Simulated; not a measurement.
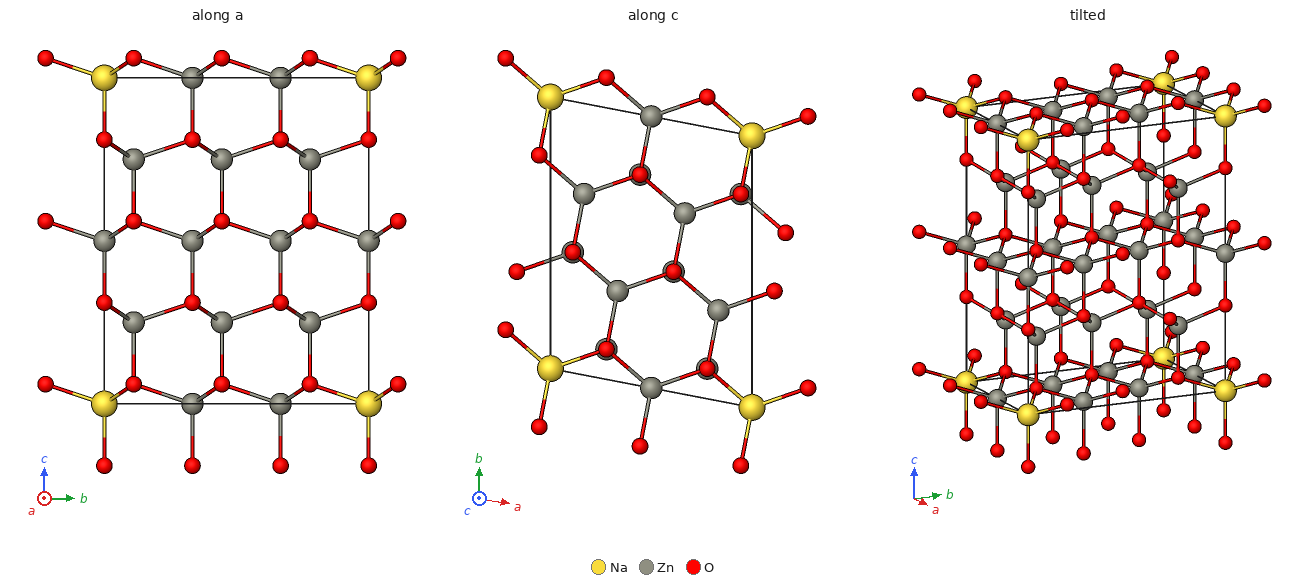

View along the a axis, along the c axis and slightly off an axis, drawn as a ball-and-stick model. The lines enclose the cell (the run's own, in a reduced setting); boundary atoms appear with their images. Some neighbours outside the box are added.

The box has a = 6.499 Å, b = 8.597 Å, c = 10.411 Å, α = 90.00°, β = 90.00°, γ = 100.89°.

The composition is NaZn23O24.

**What lies around Zn?**

Four O in a tetrahedral arrangement at about 2.0 Å.

**What lies around Na?**

Four O in a tetrahedral arrangement at about 2.0 Å.

**Does the bonding give isolated units, chains, sheets or a framework?**

The bonds build a three-dimensional framework.

The starting point was a measured structure from the Crystallography Open Database, repeated into a supercell with a point defect put in. Earlier steps of the study may have refined or changed the cell and positions. It went into a calculation with the program.

At this level of theory the cell isn't at rest (compressed, at 6 GPa and force components up to 2.4 eV/Å), so its distances can differ from those at equilibrium, the more so the softer the solid.

Run time: the run behind this (48 atoms in its input) took 51 s on 4 threads of Intel Xeon 6975P-C (Granite Rapids), with a peak memory of 3.2 GiB. Launch command: `dft run input.yaml --threads 4 --pin off --max-ram 8192MiB --backend cpu --events-out ev --progress --plain --runs-dir out`. The host was shared, so the time is rough. The program was a development build.
